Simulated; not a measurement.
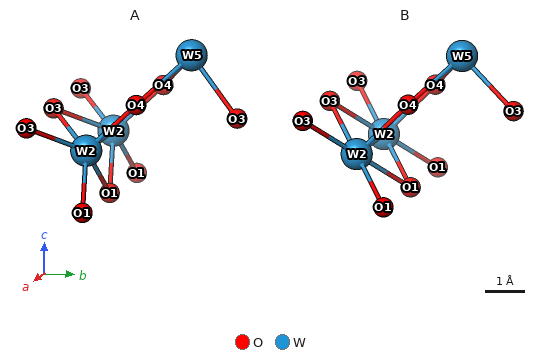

Two geometries of a slab of composition WO2 (cut from the P4_2/mnm phase), drawn at one scale. One is the start of a relaxation, the other its converged end. A ball-and-stick model of the atoms within 4.2 Å of the atom that moves most (axes of the 3 × 2 repeat of the cell, outlined in the plane, without the vacuum (origin shifted)), seen slightly off an axis.

Theory: DFT PBEsol, scalar-relativistic, plane waves, PAW. Set-up: plane-wave cutoff 420 eV; k-point mesh 13 × 7 × 1; occupations gaussian; smearing width 0.1 eV; no spin polarisation; dipole correction; atoms relaxed in a fixed cell; force threshold 0.02 eV/Å; at most 60 steps.

### Which geometry has the lower energy?

Structure A is the relaxed one. Case: (1 0 0) slab, atoms relaxed. The slab is the (1 0 0) face of WO2. The largest moves, 0.86 Å, are those of O1 and O15. O1 goes at 77° to the normal (−c side). By element the largest moves are O 0.86 Å, W 0.09 Å. The lattice vectors keep their values. Near-neighbour distances that change, for instance: O1–W2 2.038 → 1.933 Å, W2–O4 1.964 → 1.864 Å, O3–W5 1.964 → 2.030 Å, W2–O3 2.038 → 1.991 Å. Among the angles between lasting bonds that change: W2–O1–W2 81.9° → 87.3°. After 7 geometry steps the energy has fallen by 1.866 eV per cell of the calculation. Largest force component: 4.5 eV/Å at the start, 0.019 eV/Å at the end. Cost: 6.6 min on 2 threads of Intel(R) Xeon(R) Platinum 8488C (Sapphire Rapids), with other jobs on the host, peak memory 1.1 GiB.
